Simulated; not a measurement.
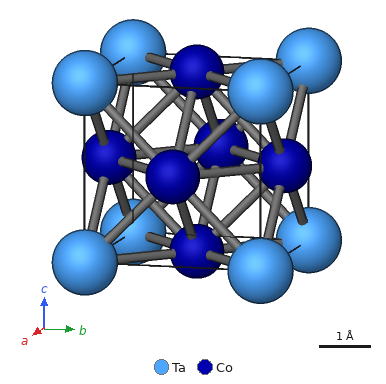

The image is a ball-and-stick drawing of a crystal, viewed slightly off an axis. Atoms at the boundary of the conventional unit cell (the box) are drawn once for each face, edge or corner they touch.

TaCo₃, Cu₃Au (L1₂) type, space group Pm-3m (No. 221), a = 3.635 Å, b = 3.635 Å, c = 3.635 Å, α = 90.00°, β = 90.00°, γ = 90.00°. Provenance: a structure as deposited in the Crystallography Open Database. Earlier steps of the study may have refined or changed the cell and positions. It was run through an electronic-structure code as a DFT input.

This one geometry was computed with an electronic-structure code (DFT, plane waves, PAW) at three levels of theory: PBE, r2SCAN and PBE with spin-orbit coupling.

Question: Which level gives the highest pressure at this volume, and what does that say about its equilibrium volume?

Answer: Highest: PBE (0.0 GPa) and PBE with spin-orbit coupling (-0.2 GPa), which points to the largest equilibrium volume. Lowest, with the smallest volume: r2SCAN (-7.4 GPa). Levels within 0.5 GPa of each other can't be told apart.

Question: How does the band gap change with the level of theory?

Answer: All levels give a metal.

Question: Collect the results in a table.

Answer:
| level | cutoff (eV) | k-mesh of the run's cell | gap (eV) | pressure (GPa) |
| --- | --- | --- | --- | --- |
| PBE | 420 | 12×12×12 | metal | 0.0 |
| r2SCAN | 500 | 12×12×12 | metal | -7.4 |
| PBE with spin-orbit coupling | 420 | 12×12×12 | metal | -0.2 |

Gaps are taken on the k-mesh or band path of each run.

Wall-clock times with 4 atoms in the input: PBE single point, 48 s; r2SCAN single point, 81 s; PBE single point with spin-orbit coupling, 2.7 min. They ran on one thread of Arm Neoverse V2. Launch command: `dft run input.yaml --threads 1 --pin off --max-ram 2560MiB --backend cpu --events-out ev --progress --plain --runs-dir out`. Each time covers all that its run computed. The hosts were shared with other jobs. The program was a development build.
